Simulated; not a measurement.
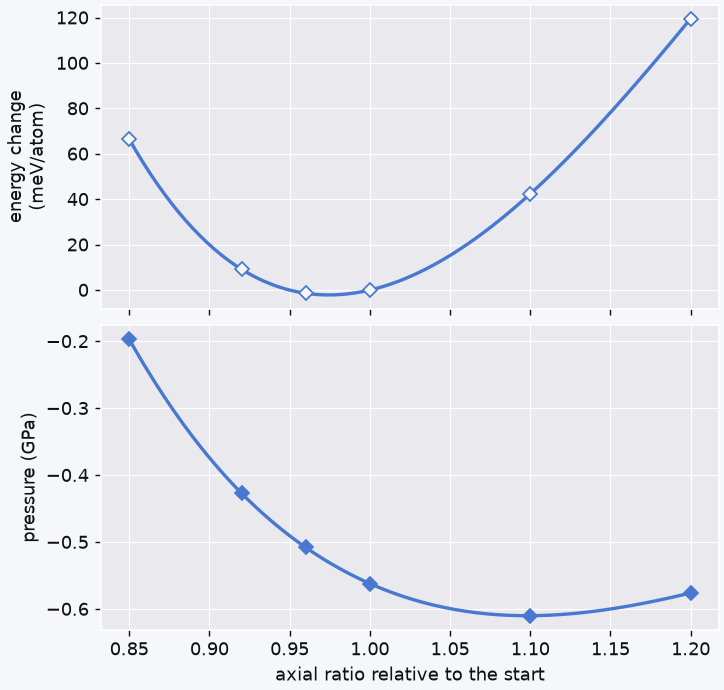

The figure shows the energy change and pressure against relative axial ratio for Ba, space group P6/mmm (No. 191).

Starting cell:
```xyz
2
Lattice="6.9961 0.0000 0.0000 -3.4980 6.0588 0.0000 0.0000 0.0000 3.9094" Properties=species:S:1:pos:R:3 pbc="T T T"
Ba    0.0000    4.0392    1.9547
Ba    3.4980    2.0196    1.9547
```

Calculation: deformation of a crystal at fixed volume, lengths along the axis scaled against those across it, fractional coordinates fixed, by plane-wave density functional theory with PAW datasets, free energies less that of the undisturbed cell, pressure positive in compression; scalar-relativistic. Level: LDA, no spin polarisation.

- wave cutoff: 420 eV
- k mesh: 9×9×14
- occupations: Gaussian
- smearing width: 0.15 eV
- k shift: (0, 0, 0) (mesh steps)
- start: as given
- path: axial
- axis direction: (0, 0, 1) (Cartesian unit vector)

**Where does the curve of the energy change have its lowest point?**

The lowest computed point is at relative axial ratio 0.96 (−1 meV/atom), and no other minimum shows among the points.

**How does the pressure vary with relative axial ratio?**

It goes from −0.197 GPa at relative axial ratio 0.85 to −0.576 GPa at 1.20, not monotonically, with a low of −0.610 GPa at 1.10.

Keep in mind: reference crystal is not relaxed; the atomic fractions, and in a volume scan the shape, are frozen while scaling, which makes layered, chain and framework solids too stiff.

Timing: 6 of the runs behind this (LDA single point; inputs of 2 atoms) needed 13 to 17 s of wall time each (median 15 s), on one thread (processor not recorded). Launch command: `dft run input.yaml --threads 1 --pin off --max-ram 1228MiB --backend cpu --events-out ev --progress --plain --runs-dir out`. The program was a development build.
